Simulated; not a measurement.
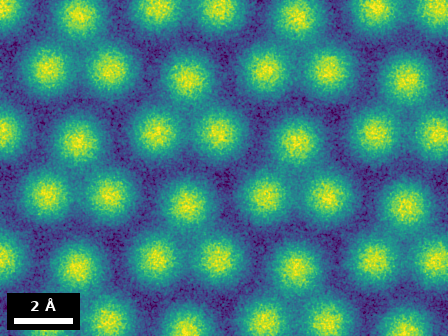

Dark-field STEM-like image of a crystal. Simulated incoherent Z contrast: every atom adds Z^1.7 spread by a probe of 1.30 Å full width; channelling and multiple scattering are left out. The probe carries 25 % of its weight in a tail 2.5 times as wide. The display is stretched by a gamma of 0.65; percentages refer to the linear signal. Shot noise was added.

> What two-dimensional lattice does the image show, and how large is its cell?

The pattern repeats on a hexagonal net with a repeat of 4.3 Å.

> Which plane group does this projection have?

p31m: threefold points of which only some lie on mirror lines.

> How many columns does the smallest repeating cell hold, and how many levels of brightness?

3 columns in the primitive cell of 16.0 Å², all of one brightness.

The crystal is Te (P3_121, No. 152) seen along [001]. Model: the geometry relaxed with DFT, LDA (PW92), plane waves (420 eV) with PAW, scalar-relativistic.

The run behind this (3 atoms in its input) took 23 s on 2 threads (processor not recorded). The program was a development build.
